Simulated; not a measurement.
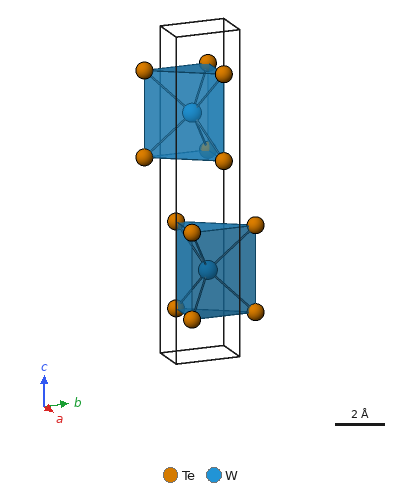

The structure as given in the input (polyhedral view of the cell of the calculation, seen slightly off an axis; polyhedra are completed across the faces of the cell).

**Geometry relaxation, with input and output: WTe2**

WTe2 (P6₃/mmc, 6 atoms in the cell), computed with DFT, PBE, dispersion d3bj, plane waves, PAW, no spin polarisation.

The structure derives from a Materials Project entry. Some settings of this run were made unusual or wrong on purpose.

## Output
```
The last accepted step is kept in [file] (removed where the run ends without a failure and the disk answers)
Engine: dft, aarch64-unknown-linux-gnu
Pseudopotentials: kind: paw
Pseudopotential: Te, paw, valence charge 16, recommended cutoff 420 eV (normal), Te.paw
Pseudopotential: W, paw, valence charge 14, recommended cutoff 420 eV (normal), W.paw
Functional definition: PBE
  parameter kappa = 0.804
  parameter beta = 0.06672455060314922
  exchange = pbe_x(kappa = kappa, mu = beta*pi^2/3)
  correlation = pbe_c(beta = beta)
Crystal: 6 atoms, lattice volume = 145.786 Å³
Basis set: ecut = 420 eV, 2835 PW (Γ), exchange–correlation on 48×48×192 points (8 copies of the dense FFT grid, shifted against one another)
Bands: 56, of which v1, the nominal top of the filled ones, is band 46 counted from 1 (45 counted from 0)
Symmetry: 24 space group operations
Space group: P63/mmc (ITA 194), of the structure as read, at distance tolerance 5.3e-5 Å
k-points: 38 of 288
Non-local potential: Te, projectors of the file, l = 0: 2, l = 1: 2, l = 2: 2, l = 3: 2
Non-local potential: W, projectors of the file, l = 0: 3, l = 1: 2, l = 2: 2, l = 3: 1
PAW form: soft (Blöchl's): semilocal exchange-correlation on the pseudo side does not see the compensation charge
PAW one-centre angular grid: Te, 590 points (default); XC on 64 Gauss nodes
PAW one-centre angular grid: W, 590 points (default); XC on 64 Gauss nodes
Initial density: superposition of atomic densities (neutral atoms: chi_scale 0, normalization atom), corrected by the library's trained network
Initial wavefunctions: pseudopotential atomic-orbital guess
Functional: x = pbe(κ = 0.804, μ = 0.2195149727645171), c = pbe(β = 0.06672455060314922)
SCF iter   1: F=—  HF=-48692.996464 eV  |F-HF|=—  |Δ(HF+E_count)|=         —  Δρ=4.04e-3  dr2=8.57e-3  ethr=1.77e-3  ⟨swp⟩=7.5  Hψ=9483  notcnv=0  defer=3
preconditioner: auto → Resta (q_TF=auto, 2.527 Å⁻¹)  ε∞=6.6  [insulator: Δε(μ)=0.770 eV  Ē_g=7.803 eV  σ=0.020 eV  W_gap=1.00  n_scr=52 (ndim 8)  ℏωp=18.5 eV  f_vac=0.013  D(μ)=0.00/eV (n_scr^D=0)  ε∞_Penn≈6.6]
SCF iter   2: F=—  HF=-48693.003964 eV  |F-HF|=—  |Δ(HF+E_count)|=   7.50e-3  Δρ=2.35e-3  dr2=2.59e-3  ethr=9.32e-6  ⟨swp⟩=2.0  Hψ=4464  notcnv=0  defer=111
SCF iter   3: F=—  HF=-48693.008017 eV  |F-HF|=—  |Δ(HF+E_count)|=   4.05e-3  Δρ=7.93e-4  dr2=1.25e-3  ethr=2.81e-6  ⟨swp⟩=2.0  Hψ=2915  notcnv=0  defer=111
SCF iter   4: F=—  HF=-48693.008313 eV  |F-HF|=—  |Δ(HF+E_count)|=   2.96e-4  Δρ=1.08e-4  dr2=2.00e-5  ethr=1.36e-6  ⟨swp⟩=2.0  Hψ=2533  notcnv=0  defer=111
SCF iter   5: F=—  HF=-48693.008328 eV  |F-HF|=—  |Δ(HF+E_count)|=   1.49e-5  Δρ=4.39e-5  dr2=3.86e-6  ethr=2.17e-8  ⟨swp⟩=2.0  Hψ=2695  notcnv=0  defer=111
SCF iter   6: F=—  HF=-48693.008323 eV  |F-HF|=—  |Δ(HF+E_count)|=   5.32e-6  Δρ=1.24e-5  dr2=2.81e-7  ethr=4.19e-9  ⟨swp⟩=2.0  Hψ=2698  notcnv=0  defer=111
SCF iter   7: F=—  HF=-48693.008323 eV  |F-HF|=—  |Δ(HF+E_count)|=   1.08e-7  Δρ=4.20e-6  dr2=3.38e-8  ethr=3.06e-10  ⟨swp⟩=2.9  Hψ=3720  notcnv=0  defer=111
SCF iter   8: F=—  HF=-48693.008323 eV  |F-HF|=—  |Δ(HF+E_count)|=   1.27e-8  Δρ=7.25e-7  dr2=1.64e-9  ethr=3.68e-11  ⟨swp⟩=2.0  Hψ=3157  notcnv=0  defer=111
SCF iter   9: F=—  HF=-48693.008323 eV  |F-HF|=—  |Δ(HF+E_count)|=  3.42e-10  Δρ=1.87e-7  dr2=2.43e-10  ethr=1.78e-12  ⟨swp⟩=2.1  Hψ=2661  notcnv=0  defer=111
SCF iter  10: F=—  HF=-48693.008323 eV  |F-HF|=—  |Δ(HF+E_count)|=  1.46e-11  Δρ=4.25e-8  dr2=5.58e-12  ethr=2.64e-13 (applied; sched 1.00e-12)  ⟨swp⟩=2.0  Hψ=2548  notcnv=0  defer=111
SCF iter  11: F=—  HF=-48693.008323 eV  |F-HF|=—  |Δ(HF+E_count)|=  1.46e-11  Δρ=1.12e-8  dr2=2.06e-13  ethr=6.07e-15 (applied; sched 1.00e-12)  ⟨swp⟩=2.0  Hψ=3460  notcnv=0  defer=111
SCF iter  12: F=—  HF=-48693.008323 eV  |F-HF|=—  |Δ(HF+E_count)|=    0.00e0  Δρ=3.32e-9  dr2=2.71e-14  ethr=2.24e-16 (applied; sched 1.00e-12)  ⟨swp⟩=2.0  Hψ=3463  notcnv=0  defer=111
SCF iter  13: F=—  HF=-48693.008323 eV  |F-HF|=—  |Δ(HF+E_count)|=  7.28e-12  Δρ=7.96e-10  dr2=1.65e-15  ethr=2.95e-17 (applied; sched 1.00e-12)  ⟨swp⟩=2.0  Hψ=2711  notcnv=0  defer=111
SCF iter  14: F=—  HF=-48693.008323 eV  |F-HF|=—  |Δ(HF+E_count)|=  1.46e-11  Δρ=3.76e-10  dr2=6.31e-16  ethr=1.79e-18 (applied; sched 1.00e-12)  ⟨swp⟩=2.6  Hψ=3448  notcnv=0  defer=111
SCF iter  15: F=-48693.008323 eV  HF=-48693.008323 eV  |F-HF|=7.28e-12  |Δ(HF+E_count)|=  2.18e-11  Δρ=1.13e-10  dr2=3.32e-17  ethr=1.00e-12  ⟨swp⟩=6.3  Hψ=5863  notcnv=0
SCF 1 converged in 15 iterations: F = -48693.008323 eV  dr2 = 3.32e-17
  greatest PAW one-centre occupation: 0.999 electrons in one spin orbital (limit 2), on the W atom at site 5 (counted from 0), in its partial waves of l = 0
relax step   1: F+E_penalty+E_count = -48693.00832292 eV  Δ(F+E_penalty+E_count) = +0.000e0 eV  max|allowed force component| = 7.187e-4 eV/Å  Δτ_max = 0.0000 Å  P = -0.004 GPa  Ω = 145.786 Å³  (15 SCF iters, accepted)
Initial density: handed on by an earlier stage of this run
Initial wavefunctions: pseudopotential atomic-orbital guess (no wavefunctions were taken with the density)
iter 1 solved again at ethr=7.95e-8 eV; its pass at ethr=3.10e-3 eV (dr2=7.31e-5 eV) is discarded
SCF iter   1: F=—  HF=-48693.008342 eV  |F-HF|=—  |Δ(HF+E_count)|=         —  Δρ=5.44e-7  dr2=3.48e-10  ethr=7.95e-8  ⟨swp⟩=3.9  Hψ=14872  notcnv=0
eigensolver tolerance schedule: the retry pair's looser diagonalisation over-reported the residual by 210051.94 of it (diagonalisation noise at an unbounded share of the residual, at the tolerance the schedule requests for it); recorded, not acted on — ethr = c·dr2/N_el stays at c = 1.0e-1
preconditioner: auto → Resta (q_TF=auto, 2.527 Å⁻¹)  ε∞=6.6  [insulator: Δε(μ)=0.771 eV  Ē_g=7.802 eV  σ=0.020 eV  W_gap=1.00  n_scr=52 (ndim 8)  ℏωp=18.5 eV  f_vac=0.010  D(μ)=0.00/eV (n_scr^D=0)  ε∞_Penn≈6.6]
SCF iter   2: F=—  HF=-48693.008323 eV  |F-HF|=—  |Δ(HF+E_count)|=   1.90e-5  Δρ=2.68e-7  dr2=1.16e-10  ethr=3.78e-13 (applied; sched 1.00e-12)  ⟨swp⟩=4.8  Hψ=6441  notcnv=0
SCF iter   3: F=—  HF=-48693.008323 eV  |F-HF|=—  |Δ(HF+E_count)|=  4.37e-11  Δρ=1.68e-7  dr2=3.64e-11  ethr=1.26e-13 (applied; sched 1.00e-12)  ⟨swp⟩=1.1  Hψ=2130  notcnv=0
SCF iter   4: F=—  HF=-48693.008323 eV  |F-HF|=—  |Δ(HF+E_count)|=  2.91e-11  Δρ=1.23e-7  dr2=1.84e-11  ethr=3.96e-14 (applied; sched 1.00e-12)  ⟨swp⟩=1.0  Hψ=2129  notcnv=0
SCF iter   5: F=—  HF=-48693.008323 eV  |F-HF|=—  |Δ(HF+E_count)|=  7.28e-12  Δρ=8.40e-8  dr2=8.23e-12  ethr=2.00e-14 (applied; sched 1.00e-12)  ⟨swp⟩=1.0  Hψ=2128  notcnv=0
SCF iter   6: F=—  HF=-48693.008323 eV  |F-HF|=—  |Δ(HF+E_count)|=  7.28e-12  Δρ=6.88e-8  dr2=5.51e-12  ethr=8.94e-15 (applied; sched 1.00e-12)  ⟨swp⟩=1.0  Hψ=2128  notcnv=0
SCF iter   7: F=—  HF=-48693.008323 eV  |F-HF|=—  |Δ(HF+E_count)|=  1.46e-11  Δρ=3.91e-8  dr2=1.83e-12  ethr=5.98e-15 (applied; sched 1.00e-12)  ⟨swp⟩=1.0  Hψ=2130  notcnv=0
SCF iter   8: F=—  HF=-48693.008323 eV  |F-HF|=—  |Δ(HF+E_count)|=  2.18e-11  Δρ=3.97e-8  dr2=1.84e-12  ethr=1.99e-15 (applied; sched 1.00e-12)  ⟨swp⟩=1.0  Hψ=2128  notcnv=0
SCF iter   9: F=—  HF=-48693.008323 eV  |F-HF|=—  |Δ(HF+E_count)|=  4.37e-11  Δρ=2.71e-8  dr2=8.69e-13  ethr=2.00e-15 (applied; sched 1.00e-12)  ⟨swp⟩=1.0  Hψ=2128  notcnv=0
SCF iter  10: F=—  HF=-48693.008323 eV  |F-HF|=—  |Δ(HF+E_count)|=  2.18e-11  Δρ=3.86e-10  dr2=3.04e-16  ethr=9.44e-16 (applied; sched 1.00e-12)  ⟨swp⟩=2.3  Hψ=3123  notcnv=0
SCF iter  11: F=-48693.008323 eV  HF=-48693.008323 eV  |F-HF|=2.91e-11  |Δ(HF+E_count)|=  7.28e-12  Δρ=1.51e-10  dr2=3.16e-17  ethr=1.00e-12  ⟨swp⟩=3.0  Hψ=4702  notcnv=0
SCF 2 converged in 11 iterations: F = -48693.008323 eV  dr2 = 3.16e-17
relax step   2: F+E_penalty+E_count = -48693.00832292 eV  Δ(F+E_penalty+E_count) = -2.183e-11 eV  max|allowed force component| = 7.187e-4 eV/Å  Δτ_max = 0.0000 Å  P = -0.004 GPa  Ω = 145.786 Å³  stress off target by 1.07e-2 GPa  SCF on the basis re-selected at this cell (its energy is not comparable with the rows above)  (11 SCF iters)
```

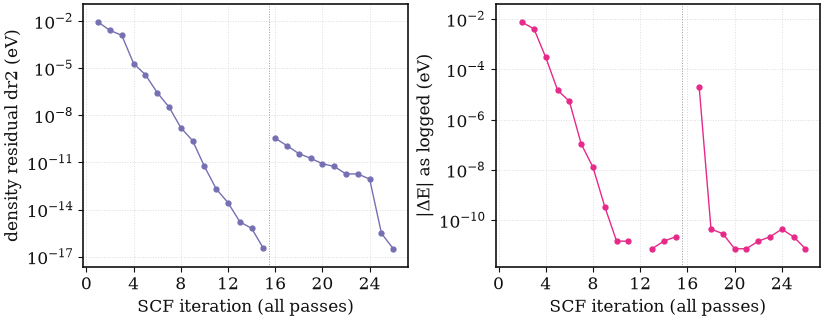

Convergence of the self-consistent field: density residual dr2 and size of the energy change against the SCF iteration. The dotted lines part the SCF passes of the relaxation: geometry steps, rejected trials and re-solves on a re-selected basis. The passes take 15 and 11 iterations.

```
basis re-selected at this cell: Δ(F+E_penalty+E_count) = -2.183e-11 eV, ΔP = -0.000 GPa vs the last step (what re-selecting the basis moved, of the pressure what is left beyond the Pulay correction that the steps carried, after the strain that the cell walked since its last selection, with what the two solves' SCF thresholds leave and, on support functions, any second-order correction that the steps lacked; it is no measure of the basis error at this ecutwfc). This SCF's stress stands 1.07e-2 GPa from its target on what of the cell is left free (relax.cell.stress_tol is 5.00e-2 GPa) and its largest allowed force component is 7.19e-4 eV/Å (relax.f_tol is 5.00e-3 eV/Å): within both
SCF converged after 11 iterations
Free energy (F): -48693.008323 eV
Harris-Foulkes:  -48693.008323 eV  (|F-HF|=2.91e-11)
Internal energy: -48693.008323 eV  (E = F + TS)
E sigma→0 (E₀):  -48693.008323 eV
Fermi energy:    13.883816 eV
--- Per-component energies (eV) ---
  E_band       = -1158.035719
  E_kinetic    = 1628.702764
  E_local      = -6547.237304  (includes V_loc(G=0)·N_el)
  E_nonlocal   = -1236.542284
  E_hartree    = 3833.944836
  E_xc         = -1033.049544
  E_vxc        = -897.173006  (∫ρ·V_xc dr)
  E_paw        = -35776.951544  (= ΣΔE_a)
  E_vpaw       = -1773.674799  (= ΣTr[D̂ρ^β])
  E_aug_tail   = -0.000763  (compensation charges beyond the density's cutoff)
  E_ewald      = -9558.585016
  E_disp       = -3.289469  (pairwise vdW)
  E_smearing   = -0.000000  (= −TS)
  E_closure    = -0.000000  (closes the sum)
  Σ components = -48693.008323   (vs F -48693.008323, Δ=0.00e0)
--- Forces (eV/Å), atoms counted from 1 ---
  atom   1  Te    -0.00000000     0.00000000     0.00071869
  atom   2  Te    -0.00000000    -0.00000000    -0.00071869
  atom   3  Te     0.00000000    -0.00000000     0.00071869
  atom   4  Te    -0.00000000     0.00000000    -0.00071869
  atom   5  W      0.00000000     0.00000000     0.00000000
  atom   6  W      0.00000000    -0.00000000     0.00000000
  max |Σ_I F_I| component: 6.94e-18 eV/Å
--- Stress (GPa, compression-positive) ---
       -0.001370       0.000000       0.000000
        0.000000      -0.001370       0.000000
        0.000000       0.000000      -0.010660
  P = ⅓ Tr σ = -0.0045 GPa (-0.045 kbar)
--- Band table (eV; the first three rows and the last of 38) ---
  k-point 0: bands = ["-60.4789", "-60.4789", "-24.7592", "-24.7592", "-24.7136", "-24.7136", "-24.7136", "-24.7136", "-23.3219", "-23.3219", "-23.3214", "-23.3214", "-23.3098", "-23.3098", "-23.3096", "-23.3096", "-23.2670", "-23.2670", "-23.2644", "-23.2644", "-23.2604", "-23.2584", "-23.2523", "-23.2523", "-23.2521", "-23.2504", "-23.2504", "-23.2502", "-0.0726", "0.3083", "0.9281", "1.5796", "6.7892", "8.3243", "9.9104", "11.5713", "11.5713", "11.5947", "11.5947", "12.2858", "12.4794", "12.4794", "12.5377", "12.5377", "13.0770", "13.4685", "16.4288", "16.4288", "16.5887", "16.5887", "16.5937", "16.5937", "16.9453", "16.9453", "18.5824", "19.3023"]
  k-point 1: bands = ["-60.4789", "-60.4789", "-24.7592", "-24.7592", "-24.7136", "-24.7136", "-24.7136", "-24.7136", "-23.3216", "-23.3216", "-23.3216", "-23.3216", "-23.3097", "-23.3097", "-23.3097", "-23.3097", "-23.2658", "-23.2658", "-23.2658", "-23.2658", "-23.2595", "-23.2595", "-23.2513", "-23.2513", "-23.2513", "-23.2513", "-23.2510", "-23.2510", "0.0713", "0.0713", "1.2928", "1.2928", "7.3839", "7.3839", "11.1473", "11.1473", "11.5827", "11.5827", "11.5827", "11.5827", "12.5087", "12.5087", "12.5087", "12.5087", "13.3747", "13.3747", "16.4586", "16.4586", "16.4586", "16.4586", "16.8185", "16.8185", "16.8185", "16.8185", "19.0364", "19.0364"]
  k-point 2: bands = ["-60.4787", "-60.4787", "-24.7606", "-24.7606", "-24.7204", "-24.7204", "-24.7157", "-24.7157", "-23.3204", "-23.3204", "-23.3200", "-23.3199", "-23.3105", "-23.3104", "-23.3089", "-23.3087", "-23.2672", "-23.2657", "-23.2645", "-23.2633", "-23.2595", "-23.2589", "-23.2520", "-23.2517", "-23.2513", "-23.2513", "-23.2497", "-23.2494", "0.0334", "0.4139", "1.0043", "1.6443", "6.9130", "8.4440", "9.8767", "11.2869", "11.3281", "11.6534", "11.6867", "12.0556", "12.3210", "12.3228", "12.3903", "12.4559", "13.2456", "13.3463", "16.1191", "16.1947", "16.2397", "16.3308", "16.3569", "16.4971", "16.7498", "16.7625", "19.0774", "19.7502"]
  k-point 37: bands = ["-60.4746", "-60.4746", "-24.7951", "-24.7951", "-24.7821", "-24.7821", "-24.7813", "-24.7813", "-23.3097", "-23.3097", "-23.3084", "-23.3084", "-23.3060", "-23.3060", "-23.2953", "-23.2953", "-23.2724", "-23.2724", "-23.2722", "-23.2722", "-23.2399", "-23.2399", "-23.2395", "-23.2395", "-23.2376", "-23.2376", "-23.2308", "-23.2308", "2.7536", "2.7536", "2.9425", "2.9425", "8.1663", "8.1663", "8.4048", "8.4048", "9.1651", "9.1651", "9.4568", "9.4568", "10.5584", "10.5584", "11.2419", "11.2419", "13.2645", "13.2645", "14.5697", "14.5697", "15.2315", "15.2315", "16.2131", "16.2131", "17.0756", "17.0756", "18.4897", "18.4897"]
--- Relaxed structure (1 steps of the walk, 1 accepted, 1 SCFs on fresh bases) ---
  F+E_penalty+E_count = -48693.00832292 eV   max|allowed force component| = 7.187e-4 eV/Å   (the final SCF, on the basis selected at the relaxed cell)
  cell:  # Å, volume = 145.7864 Å³
    - [3.499898414595103, 0.0, 0.0]
    - [-1.7499492072975515, 3.031000937704241, 0.0]
    - [0.0, 0.0, 13.742812239]
  atoms:
    - { symbol: Te, position: [0.3333333333333333, 0.6666666666666666, 0.8828370356000002] }
    - { symbol: Te, position: [0.6666666666666666, 0.3333333333333333, 0.1171629644] }
    - { symbol: Te, position: [0.6666666666666666, 0.3333333333333333, 0.38283703560000004] }
    - { symbol: Te, position: [0.3333333333333333, 0.6666666666666666, 0.6171629644] }
    - { symbol: W, position: [0.3333333333333333, 0.6666666666666666, 0.25] }
    - { symbol: W, position: [0.6666666666666666, 0.3333333333333333, 0.75] }
```

## Trajectory as extended XYZ (Å, eV, eV/Å), 2 frames, from step=1 to step=2
```
6
Lattice="3.4999 0.0000 0.0000 -1.7499 3.0310 0.0000 0.0000 0.0000 13.7428" Properties=species:S:1:pos:R:3:forces:R:3 step=1 energy=-48693.00832 pressure_GPa=-0.00
Te    0.0000    2.0207   12.1327    0.0000   0.0000   0.0007
Te    1.7499    1.0103    1.6101    0.0000   0.0000  -0.0007
Te    1.7499    1.0103    5.2613    0.0000   0.0000   0.0007
Te    0.0000    2.0207    8.4816    0.0000   0.0000  -0.0007
W     0.0000    2.0207    3.4357    0.0000   0.0000   0.0000
W     1.7499    1.0103   10.3071    0.0000   0.0000   0.0000
6
Lattice="3.4999 0.0000 0.0000 -1.7499 3.0310 0.0000 0.0000 0.0000 13.7428" Properties=species:S:1:pos:R:3:forces:R:3 step=2 energy=-48693.00832 pressure_GPa=-0.00
Te    0.0000    2.0207   12.1327    0.0000   0.0000   0.0007
Te    1.7499    1.0103    1.6101    0.0000   0.0000  -0.0007
Te    1.7499    1.0103    5.2613    0.0000   0.0000   0.0007
Te    0.0000    2.0207    8.4816    0.0000   0.0000  -0.0007
W     0.0000    2.0207    3.4357    0.0000   0.0000   0.0000
W     1.7499    1.0103   10.3071    0.0000   0.0000   0.0000
```

The run was set up as follows.

## The input
```yaml
crystal:
  lattice:
    - [3.4998984146, 0.0, 0.0]
    - [-1.7499492073, 3.0310009377, 0.0]
    - [0.0, 0.0, 13.742812239]
  atoms:
    - { symbol: Te, position: [0.3333333333, 0.6666666667, 0.8828370356] }
    - { symbol: Te, position: [0.6666666667, 0.3333333333, 0.1171629644] }
    - { symbol: Te, position: [0.6666666667, 0.3333333333, 0.3828370356] }
    - { symbol: Te, position: [0.3333333333, 0.6666666667, 0.6171629644] }
    - { symbol: W, position: [0.3333333333, 0.6666666667, 0.25] }
    - { symbol: W, position: [0.6666666667, 0.3333333333, 0.75] }
basis:
  ecutwfc: 420
kpoints:
  mp_grid: { grid: [12, 12, 2] }
hamiltonian:
  xc: pbe
  dispersion: d3bj
scf:
  occupations: { method: gaussian, width: 0.02 }
  convergence: { dr2_threshold: 1.0e-16 }
  max_iter: 75
output:
  forces: true
  eigenvalues: true
  stress: true
relax:
  adjacent_minimum: "off"
  f_tol: 0.005
  max_steps: 80
  cell: { stress_tol: 0.05 }
```

Run as:
```bash
dft run input.yaml --threads 4 --pin off --max-ram 10240MiB --backend cpu --events-out ev --progress --plain --runs-dir out
```

## Outcome

```tsv
quantity	value
outcome	converged
space group (tolerance 0.01 Å)	P6₃/mmc (194)
electrons treated	92
free energy	−48693.0083 eV
Fermi energy	13.884 eV
gap on the k-point mesh	0.77 eV
pressure	0.00 GPa
final volume	145.79 Å³
largest force (length of the vector) at the end	0.001 eV/Å
final cell	a = 3.500 Å, b = 3.500 Å, c = 13.743 Å, α = 90.00°, β = 90.00°, γ = 120.00°
hardware	4 threads of Arm Neoverse V2, 24 GiB of memory available, shared host
wall time	12 s (CPU time 45 s)
peak memory	0.63 GiB
```

## Remarks

This input holds a deliberate fault: an extremely tight threshold (`scf.convergence.dr2_threshold`). The threshold was met all the same, at the cost of more iterations.
